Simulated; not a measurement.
System: TiSi, space group Amm2 (No. 38).

Starting cell:
```cif
data_structure
_symmetry_space_group_name_H-M 'P 1'
_symmetry_Int_Tables_number 1
_cell_length_a 3.7989
_cell_length_b 2.8003
_cell_length_c 2.8003
_cell_angle_alpha 80.359
_cell_angle_beta 90.000
_cell_angle_gamma 90.000
_cell_volume 29.37
loop_
_atom_site_label
_atom_site_type_symbol
_atom_site_fract_x
_atom_site_fract_y
_atom_site_fract_z
_atom_site_occupancy
Ti1 Ti 0.00000 0.04484 0.04484 1
Si1 Si 0.50000 0.55666 0.55666 1
```

Method: plane-wave DFT, no spin polarisation; energies at scaled volumes of the given cell, shape and fractions fixed, counted from the fit's minimum, third-order Birch-Murnaghan fit. Level: PBEsol.

k mesh 7×10×10; occupations Fermi–Dirac; smearing width 0.05 eV; potentials built-in PAW; wave cutoff 420 eV; density cutoff 1680 eV.

What does the calculation give for the energy and pressure against volume? The volume takes the values 13.80, 14.10, 14.39, 14.68, 14.98, 15.27, 15.57 Å³/atom.

A third-order Birch–Murnaghan fit gives V0 = 14.22 Å³/atom, B0 = 147 GPa and B′ = 4.0. The energy is 5.79 meV/atom at volume 13.80 Å³/atom and 50.55 meV/atom at 15.57 Å³/atom; the lowest computed point is at volume 14.10 Å³/atom (0.47 meV/atom). The pressure falls from 4.59 GPa at volume 13.80 Å³/atom to −11.12 GPa at 15.57 Å³/atom, and changes sign near 14.22 Å³/atom.

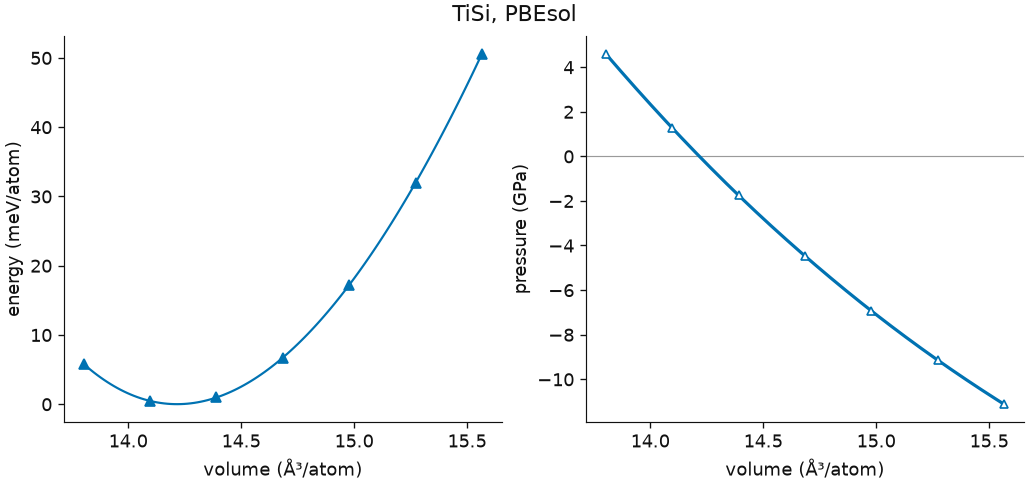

Caveats: the atomic fractions, and in a volume scan the shape, are frozen while scaling, which makes layered, chain and framework solids too stiff.

Time and hardware: the PBEsol equation of state behind this (2 atoms in its input) took 44 s of wall time on 2 threads of Intel Xeon at 2.5 GHz (Skylake/Cascade Lake). The host was shared, so the time is rough. The program was a development build.
